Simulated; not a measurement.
Single-point calculation of Nb₁₂SiO₃₀ (part 2 of 2)

Nb₁₂SiO₃₀ (defect cell, 43 atoms in the cell); DFT PBE, scalar-relativistic, plane waves, PAW, spin-polarised; cutoff 420 eV, 2×2×1 k-mesh, Gaussian smearing of 0.05 eV, collinear spins. The structure derives from a Materials Project entry.

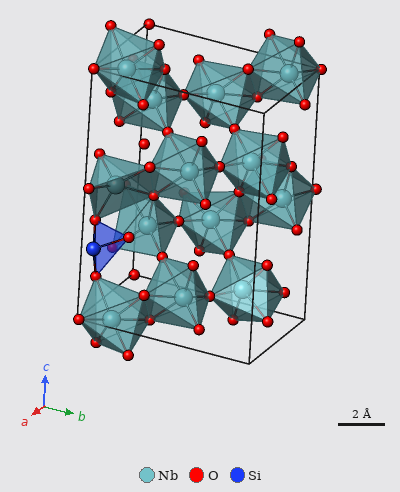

**Figure 1.** The structure as given in the input (polyhedral view of the cell of the calculation, seen slightly off an axis; polyhedra are completed across the faces of the cell). An atom can appear more than once, as a periodic image.

## The program's output, continued
```
--- Forces (eV/Å), atoms counted from 1 ---
  atom   1  Nb     0.00461480     0.01770923    -0.00006989
  atom   2  Nb    -0.01103807    -0.00880187    -0.00024469
  atom   3  Nb     0.02258331     0.00025248    -0.00019727
  atom   4  Nb    -0.00791370    -0.00420046    -0.00291633
  atom   5  Nb     0.00424734    -0.00586718     0.01259010
  atom   6  Nb    -0.00017408    -0.00127555    -0.00108672
  atom   7  Nb     0.02127213    -0.00510651    -0.03029760
  atom   8  Nb     0.00425307    -0.01307650     0.02207000
  atom   9  Nb    -0.00097160     0.03671857     0.04694467
  atom  10  Nb     0.01843664     0.00527913     0.00258894
  atom  11  Nb    -0.01082702     0.00948419    -0.02532357
  atom  12  Nb    -0.01338014    -0.00234450    -0.00894595
  atom  13  O     -0.00021143    -0.00282376    -0.01907443
  atom  14  O     -0.00277285     0.00303085    -0.00628680
  atom  15  O      0.00586200    -0.00198058     0.01386505
  atom  16  O     -0.00067484    -0.00147261    -0.00544128
  atom  17  O      0.00230261     0.00371347     0.00387012
  atom  18  O     -0.00054479    -0.00130965     0.01905408
  atom  19  O     -0.00588660     0.00784999     0.00226676
  atom  20  O     -0.00156795    -0.00603864    -0.00388552
  atom  21  O      0.00444981     0.01564603    -0.02053037
  atom  22  O     -0.00440809     0.00132831    -0.00298561
  atom  23  O     -0.00084829     0.00066203     0.00603796
  atom  24  O     -0.00759843    -0.00869296     0.00676455
  atom  25  O      0.00161892    -0.00131719    -0.00347280
  atom  26  O     -0.03648160     0.00409759    -0.00782380
  atom  27  O      0.00978545    -0.00152373    -0.00322858
  atom  28  O     -0.00804338     0.00066707    -0.00332265
  atom  29  O     -0.00138059     0.00483564     0.00902752
  atom  30  O      0.01968148    -0.00187909    -0.00146044
  atom  31  O     -0.00602927    -0.01061948     0.00126351
  atom  32  O      0.00741283    -0.00712422     0.01113522
  atom  33  O     -0.00549475     0.01441220    -0.00368242
  atom  34  O      0.01144268    -0.00005576     0.00556797
  atom  35  O      0.00276278    -0.00649155     0.00491199
  atom  36  O     -0.00559977     0.00266047     0.00397148
  atom  37  O      0.00705548    -0.01079320    -0.00192953
  atom  38  O     -0.00325495     0.00846107    -0.00356329
  atom  39  O     -0.00041642    -0.00685699    -0.00022096
  atom  40  O      0.00302451     0.00455231    -0.00177453
  atom  41  O     -0.00335476     0.00711147    -0.00082984
  atom  42  O     -0.00739606    -0.00544717    -0.00061768
  atom  43  Si    -0.00453818    -0.03336154    -0.01283149
  max |Σ_I F_I| component: 1.14e-4 eV/Å
--- Band table (eV; the first three rows and the last of 8) ---
  k-point 0 ↑: bands = ["-48.4127", "-48.3077", "-48.2797", "-48.2628", "-48.2553", "-48.2533", "-48.2522", "-48.2439", "-48.2210", "-48.2020", "-48.1754", "-48.1403", "-24.7331", "-24.7035", "-24.6729", "-24.6643", "-24.6207", "-24.6011", "-24.5870", "-24.5800", "-24.5560", "-24.5468", "-24.5396", "-24.5268", "-24.5236", "-24.5180", "-24.4852", "-24.4816", "-24.4652", "-24.4643", "-24.4429", "-24.4371", "-24.4313", "-24.4167", "-24.4065", "-24.3985", "-24.3851", "-24.3804", "-24.3608", "-24.3531",
      "-24.3492", "-24.3383", "-24.3190", "-24.3165", "-24.3028", "-24.2990", "-24.2806", "-24.1889", "-11.9618", "-11.2363", "-11.1072", "-10.8539", "-10.8119", "-10.7343", "-10.6489", "-10.6265", "-10.5434", "-10.4571", "-10.4334", "-10.3985", "-10.2962", "-10.2307", "-10.1971", "-10.1369", "-10.0769", "-10.0191", "-9.9746", "-9.9456", "-9.9248", "-9.9147", "-9.8974", "-9.7597", "-9.7074", "-9.6526", "-9.3209", "-9.2029", "-9.1711", "-8.9163", "-0.0499", "0.7936",
      "0.9443", "0.9709", "1.0747", "1.0971", "1.3390", "1.4177", "1.4895", "1.5781", "1.5992", "1.7371", "1.7618", "1.8723", "1.8820", "1.9417", "2.0104", "2.0550", "2.0916", "2.1089", "2.1256", "2.1983", "2.3120", "2.3537", "2.4126", "2.5111", "2.5523", "2.6311", "2.6590", "2.7025", "2.7531", "2.8083", "2.8580", "2.9300", "2.9964", "3.0842", "3.1850", "3.2950", "3.4217", "3.4359", "3.4915", "3.5143",
      "3.6140", "3.6562", "3.6985", "3.7507", "3.7709", "3.8366", "3.8859", "3.9305", "3.9607", "3.9703", "4.0794", "4.1050", "4.1743", "4.2002", "4.2372", "4.3383", "4.3445", "4.4103", "4.4277", "4.4851", "4.5244", "4.5454", "4.6098", "4.6722", "4.7328", "4.8013", "4.8218", "4.8555", "4.8978", "4.9901", "5.0855", "5.1420", "5.2044", "5.2442", "5.3382", "5.4166", "5.4732", "5.5004", "5.5428", "5.5523",
      "5.5852", "5.6426", "5.7708", "5.9376", "5.9764", "5.9876", "6.0167", "6.1871", "7.9395", "8.8787", "9.0483", "9.1647", "9.2317", "9.2829", "9.3257", "9.3999", "9.5078", "9.6774", "9.8455", "9.8806", "10.0969", "10.1854", "10.3339", "10.3660", "10.4542", "10.4922", "10.5170", "10.5622", "10.6450", "10.7180", "10.8324", "10.9170", "10.9827", "11.0433", "11.1177", "11.2224", "11.2337", "11.2808", "11.3831", "11.4574",
      "11.5194", "11.5791", "11.6104", "11.7360", "11.8608", "11.9892", "12.0003", "12.0640", "12.3733", "12.4928", "12.6412", "12.6779", "12.8991", "13.0652"]
  k-point 1 ↑: bands = ["-48.4127", "-48.3077", "-48.2797", "-48.2627", "-48.2553", "-48.2537", "-48.2518", "-48.2439", "-48.2210", "-48.2020", "-48.1755", "-48.1403", "-24.7303", "-24.7023", "-24.6749", "-24.6616", "-24.6119", "-24.6065", "-24.5968", "-24.5856", "-24.5730", "-24.5659", "-24.5404", "-24.5312", "-24.5043", "-24.4981", "-24.4902", "-24.4705", "-24.4658", "-24.4547", "-24.4463", "-24.4402", "-24.4277", "-24.4080", "-24.4057", "-24.3918", "-24.3841", "-24.3687", "-24.3642", "-24.3483",
      "-24.3477", "-24.3351", "-24.3267", "-24.3197", "-24.3145", "-24.3096", "-24.2864", "-24.1879", "-11.9119", "-11.1524", "-11.0819", "-10.9685", "-10.8528", "-10.7801", "-10.6792", "-10.6013", "-10.5673", "-10.5105", "-10.4865", "-10.4117", "-10.2898", "-10.1920", "-10.1383", "-10.0982", "-10.0947", "-10.0661", "-10.0309", "-9.9227", "-9.8867", "-9.8518", "-9.8432", "-9.7838", "-9.7068", "-9.6497", "-9.3103", "-9.2046", "-9.1814", "-8.8956", "-0.0715", "0.8955",
      "1.0712", "1.1912", "1.2157", "1.2353", "1.3097", "1.3701", "1.4068", "1.4821", "1.5441", "1.5641", "1.5947", "1.6757", "1.7290", "1.8073", "1.8642", "1.9390", "2.0013", "2.0395", "2.1064", "2.1266", "2.2968", "2.3799", "2.4281", "2.5688", "2.6101", "2.6661", "2.7603", "2.8699", "2.9261", "2.9340", "2.9532", "3.0486", "3.1405", "3.1587", "3.2655", "3.3357", "3.3874", "3.4409", "3.4874", "3.5139",
      "3.5536", "3.6360", "3.6761", "3.7109", "3.7462", "3.7913", "3.8167", "3.9098", "3.9669", "3.9918", "4.0936", "4.1502", "4.2530", "4.2725", "4.2831", "4.3518", "4.3867", "4.4163", "4.4669", "4.4876", "4.5856", "4.5935", "4.6176", "4.6734", "4.6939", "4.7528", "4.7648", "4.8091", "4.9103", "5.0026", "5.0201", "5.0735", "5.1778", "5.2029", "5.3244", "5.3745", "5.4104", "5.4364", "5.4787", "5.5067",
      "5.5889", "5.6179", "5.6852", "5.8024", "5.9485", "6.0172", "6.1222", "6.3194", "8.0159", "8.9081", "9.1171", "9.2231", "9.2471", "9.3394", "9.4494", "9.5661", "9.6181", "9.6786", "9.8054", "9.8965", "10.0747", "10.1527", "10.2712", "10.4060", "10.4586", "10.4749", "10.5396", "10.6500", "10.6651", "10.7163", "10.7854", "10.8655", "10.9259", "10.9395", "11.0081", "11.0297", "11.0974", "11.1237", "11.1562", "11.1937",
      "11.4408", "11.5216", "11.6155", "11.8078", "11.8438", "12.0909", "12.1902", "12.3105", "12.3939", "12.6288", "12.6642", "12.7760", "12.9977", "13.1431"]
  k-point 2 ↑: bands = ["-48.4127", "-48.3077", "-48.2797", "-48.2628", "-48.2553", "-48.2531", "-48.2524", "-48.2439", "-48.2210", "-48.2020", "-48.1755", "-48.1403", "-24.7315", "-24.7001", "-24.6754", "-24.6609", "-24.6094", "-24.6023", "-24.5956", "-24.5930", "-24.5741", "-24.5680", "-24.5380", "-24.5320", "-24.5027", "-24.4998", "-24.4841", "-24.4762", "-24.4693", "-24.4521", "-24.4447", "-24.4425", "-24.4270", "-24.4104", "-24.4048", "-24.3946", "-24.3868", "-24.3634", "-24.3582", "-24.3492",
      "-24.3474", "-24.3363", "-24.3286", "-24.3192", "-24.3136", "-24.3088", "-24.2878", "-24.1885", "-11.9102", "-11.1553", "-11.0821", "-10.9718", "-10.8697", "-10.7391", "-10.7052", "-10.5867", "-10.5837", "-10.5119", "-10.4699", "-10.4046", "-10.2879", "-10.1843", "-10.1337", "-10.1241", "-10.1004", "-10.0735", "-10.0209", "-9.9162", "-9.8841", "-9.8557", "-9.8430", "-9.7897", "-9.7030", "-9.6525", "-9.3094", "-9.2058", "-9.1818", "-8.8957", "-0.0518", "0.8967",
      "1.0716", "1.1487", "1.1674", "1.2400", "1.2738", "1.3901", "1.4290", "1.4612", "1.4948", "1.5572", "1.6222", "1.6534", "1.7555", "1.8012", "1.8669", "1.9207", "2.0279", "2.0558", "2.1423", "2.1890", "2.3089", "2.3946", "2.5038", "2.5197", "2.6633", "2.7051", "2.7796", "2.8755", "2.9067", "2.9232", "3.0130", "3.0690", "3.1109", "3.1250", "3.2206", "3.2640", "3.3446", "3.3879", "3.4318", "3.4982",
      "3.5592", "3.6033", "3.6552", "3.7355", "3.7976", "3.8429", "3.8648", "3.9220", "3.9663", "4.0040", "4.0509", "4.1331", "4.1869", "4.2126", "4.2760", "4.2809", "4.3803", "4.4283", "4.4919", "4.5248", "4.5474", "4.5737", "4.6431", "4.7140", "4.7414", "4.8035", "4.8549", "4.9001", "4.9166", "4.9666", "5.0743", "5.1080", "5.1765", "5.2443", "5.2892", "5.3496", "5.4129", "5.4289", "5.4843", "5.5185",
      "5.5442", "5.5741", "5.6409", "5.8400", "5.9092", "5.9954", "6.0812", "6.3177", "8.0110", "8.8949", "9.1296", "9.1605", "9.3476", "9.3629", "9.4073", "9.4676", "9.6008", "9.7122", "9.7838", "9.9305", "10.0801", "10.1227", "10.2485", "10.3498", "10.4392", "10.4942", "10.5515", "10.5800", "10.6640", "10.7275", "10.8079", "10.8384", "10.9170", "10.9707", "10.9895", "11.0553", "11.0770", "11.1543", "11.2061", "11.2639",
      "11.5279", "11.5753", "11.7276", "11.7818", "11.8581", "12.0972", "12.1519", "12.3034", "12.4373", "12.5677", "12.6167", "12.7321", "12.9556", "13.1526"]
  k-point 3 ↓: bands = ["-48.4127", "-48.3077", "-48.2797", "-48.2627", "-48.2554", "-48.2538", "-48.2517", "-48.2439", "-48.2210", "-48.2020", "-48.1755", "-48.1403", "-24.7316", "-24.7018", "-24.6716", "-24.6642", "-24.6147", "-24.6002", "-24.5871", "-24.5756", "-24.5572", "-24.5486", "-24.5411", "-24.5299", "-24.5225", "-24.5202", "-24.4935", "-24.4894", "-24.4693", "-24.4594", "-24.4450", "-24.4360", "-24.4304", "-24.4176", "-24.4033", "-24.3953", "-24.3849", "-24.3796", "-24.3626", "-24.3539",
      "-24.3509", "-24.3377", "-24.3270", "-24.3077", "-24.2994", "-24.2976", "-24.2808", "-24.1887", "-11.9471", "-11.2558", "-11.0700", "-10.8561", "-10.7679", "-10.7317", "-10.7238", "-10.5823", "-10.5612", "-10.5172", "-10.4257", "-10.3848", "-10.3094", "-10.2411", "-10.2138", "-10.1330", "-10.0746", "-10.0321", "-9.9678", "-9.9411", "-9.9298", "-9.9029", "-9.8805", "-9.7620", "-9.6938", "-9.6418", "-9.3239", "-9.2035", "-9.1707", "-8.9129", "-0.0446", "0.7994",
      "0.9272", "0.9611", "1.0704", "1.0966", "1.3147", "1.3765", "1.4869", "1.5276", "1.5796", "1.7006", "1.7402", "1.8118", "1.8323", "1.9145", "1.9769", "2.0256", "2.0874", "2.1263", "2.1488", "2.2627", "2.2953", "2.4487", "2.4568", "2.4956", "2.5393", "2.5864", "2.6176", "2.7273", "2.8189", "2.8606", "2.9332", "3.0437", "3.1146", "3.1573", "3.3051", "3.3301", "3.3770", "3.4236", "3.5095", "3.5541",
      "3.5869", "3.6635", "3.6662", "3.7883", "3.8192", "3.8722", "3.9015", "3.9210", "3.9570", "4.0287", "4.0977", "4.1310", "4.1794", "4.2370", "4.2640", "4.2905", "4.3765", "4.3975", "4.4337", "4.4785", "4.5202", "4.5550", "4.5756", "4.6299", "4.6770", "4.7576", "4.8318", "4.8786", "4.9122", "4.9943", "5.0792", "5.0956", "5.1587", "5.1816", "5.1992", "5.3363", "5.4368", "5.4910", "5.5085", "5.5553",
      "5.6089", "5.6425", "5.6946", "5.7906", "5.9062", "6.0066", "6.0572", "6.1563", "8.0317", "8.6860", "9.1039", "9.1680", "9.2500", "9.2887", "9.3249", "9.3710", "9.4404", "9.5595", "9.8211", "10.0284", "10.1611", "10.2629", "10.3064", "10.4383", "10.5005", "10.5696", "10.6036", "10.6632", "10.7103", "10.7925", "10.8245", "10.8782", "10.9106", "10.9549", "11.0978", "11.1390", "11.1753", "11.2173", "11.3550", "11.4447",
      "11.5908", "11.6977", "11.7126", "11.7766", "11.8502", "11.8807", "11.9524", "12.2056", "12.3727", "12.5022", "12.6225", "12.9057", "13.0758", "13.2205"]
--- Löwdin populations: 43 sites ---
  site symbol       q [e]    m [muB]
     0     Nb     11.4824     0.0000
     1     Nb     11.4819     0.0000
     2     Nb     11.4704     0.0000
     3     Nb     11.4473    -0.0000
     4     Nb     11.4550    -0.0000
     5     Nb     11.4615     0.0000
     6     Nb     11.4816    -0.0000
     7     Nb     11.4666    -0.0000
     8     Nb     11.5029     0.0000
     9     Nb     11.4816    -0.0000
    10     Nb     11.4910     0.0000
    11     Nb     11.4865    -0.0000
    12      O      6.5238    -0.0000
    13      O      6.5333    -0.0000
    14      O      6.5267    -0.0000
    15      O      6.5466    -0.0000
    16      O      6.5237     0.0000
    17      O      6.5193    -0.0000
    18      O      6.7321     0.0000
    19      O      6.6792     0.0000
    20      O      6.5024    -0.0000
    21      O      6.5193     0.0000
    22      O      6.5002    -0.0000
    23      O      6.5389    -0.0000
    24      O      6.5305    -0.0000
    25      O      6.5234    -0.0000
    26      O      6.5286    -0.0000
    27      O      6.5396     0.0000
    28      O      6.5367    -0.0000
    29      O      6.5224     0.0000
    30      O      6.6004    -0.0000
    31      O      6.6691     0.0000
    32      O      6.6130     0.0000
    33      O      6.6073    -0.0000
    34      O      6.6097    -0.0000
    35      O      6.6133    -0.0000
    36      O      6.6511    -0.0000
    37      O      6.6474    -0.0000
    38      O      6.6254    -0.0000
    39      O      6.6266     0.0000
    40      O      6.6314    -0.0000
    41      O      6.6242    -0.0000
    42     Si      3.1221    -0.0000
  spilling = 0.005363 (of n_electrons = 340.000000)
--- Bader charges: 43 sites ---
  site symbol  charge [e]  shift [e]    m [muB]
     0     Nb      2.7082     0.0054     0.0000
     1     Nb      2.6992     0.0055     0.0000
     2     Nb      2.6648     0.0070     0.0000
     3     Nb      2.7222     0.0055     0.0000
     4     Nb      2.7110     0.0055     0.0000
     5     Nb      2.7101     0.0056     0.0000
     6     Nb      2.6921     0.0034     0.0000
     7     Nb      2.7105     0.0032     0.0000
     8     Nb      2.6661     0.0057     0.0000
     9     Nb      2.6942     0.0048     0.0000
    10     Nb      2.6605     0.0063     0.0000
    11     Nb      2.6833     0.0041     0.0000
    12      O     -1.0423     0.0037     0.0000
    13      O     -1.0428     0.0037     0.0000
    14      O     -1.0295     0.0037     0.0000
    15      O     -1.0468     0.0035     0.0000
    16      O     -1.0264     0.0038     0.0000
    17      O     -1.0284     0.0037     0.0000
    18      O     -1.4263     0.0027     0.0000
    19      O     -1.3751     0.0019     0.0000
    20      O     -1.0500     0.0036     0.0000
    21      O     -1.0585     0.0033     0.0000
    22      O     -1.0325     0.0040     0.0000
    23      O     -1.0796     0.0024     0.0000
    24      O     -1.0996     0.0027     0.0000
    25      O     -1.0926     0.0031     0.0000
    26      O     -1.1028     0.0027     0.0000
    27      O     -1.0969     0.0026     0.0000
    28      O     -1.1082     0.0025     0.0000
    29      O     -1.0847     0.0029     0.0000
    30      O     -1.1804     0.0013     0.0000
    31      O     -1.3808     0.0022     0.0000
    32      O     -1.1748     0.0008     0.0000
    33      O     -1.1816     0.0012     0.0000
    34      O     -1.1684     0.0010     0.0000
    35      O     -1.1737     0.0009     0.0000
    36      O     -1.2051     0.0005     0.0000
    37      O     -1.1997     0.0006     0.0000
    38      O     -1.1918     0.0006     0.0000
    39      O     -1.1728     0.0008     0.0000
    40      O     -1.1795     0.0007     0.0000
    41      O     -1.1763     0.0007     0.0000
    42     Si      1.8857     0.0078     0.0000
  estimated error of the sums over rays = 4.6e-4 e
```

## Summary

| quantity | value |
| --- | --- |
| outcome | converged |
| electrons treated | 340 |
| free energy | −72322.3768 eV |
| Fermi energy | 8.981 eV |
| gap on the k-point mesh | 0.14 eV |
| net moment of the cell | 0.00 μB |
| integrated absolute moment | 0.00 μB |
| largest force (length of the vector) | 0.060 eV/Å |
| hardware | 4 threads of Arm Neoverse V1, 24 GiB of memory available, shared host |
| wall time | 2.6 min (CPU time 10 min) |
| peak memory | 2.7 GiB |

## Notes

Warnings of the run: starting moments were lost or changed. The mesh needn't hold the band edges, so the true gap of this method can differ. The k-point mesh may be coarse for a cell of this size, so the results may not be converged.
